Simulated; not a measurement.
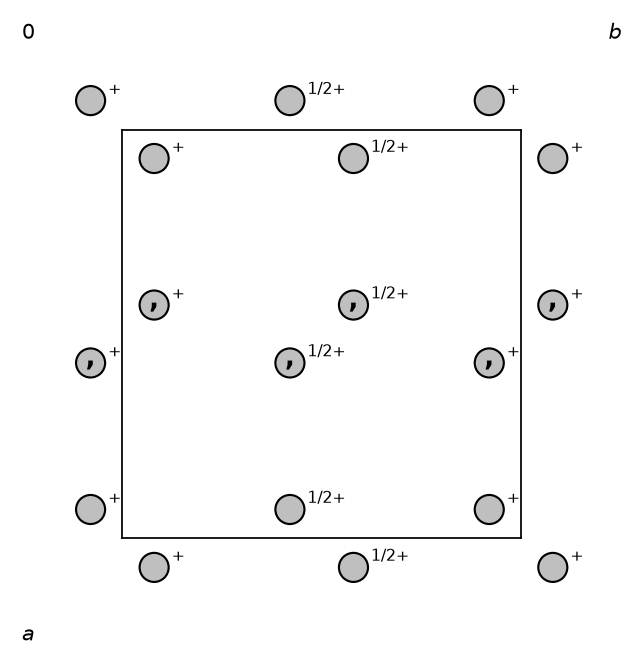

General positions of a space group, projected down c, computed from the operations of a computed or model structure of composition CsB3H8.

A circle is a general position, a comma marks the mirror image, + and − with a fraction give the height (along the projection axis: ½+ is ½ plus the coordinate, − is its negative), and a split circle stands for two positions above each other.

### Which space group is it?

No. 40, Ama2; A-centred orthorhombic, point group mm2, 8 general positions a cell.

### Write the general positions (in any order).

For each centring vector (0, 0, 0), (0, 1/2, 1/2):
x, y, z; −x, −y, z; −x+1/2, y, z; x+1/2, −y, z

Cost: the PBE cell relaxation behind this took 67 s of wall time on one thread of Arm Neoverse V1. Shared host; development build.
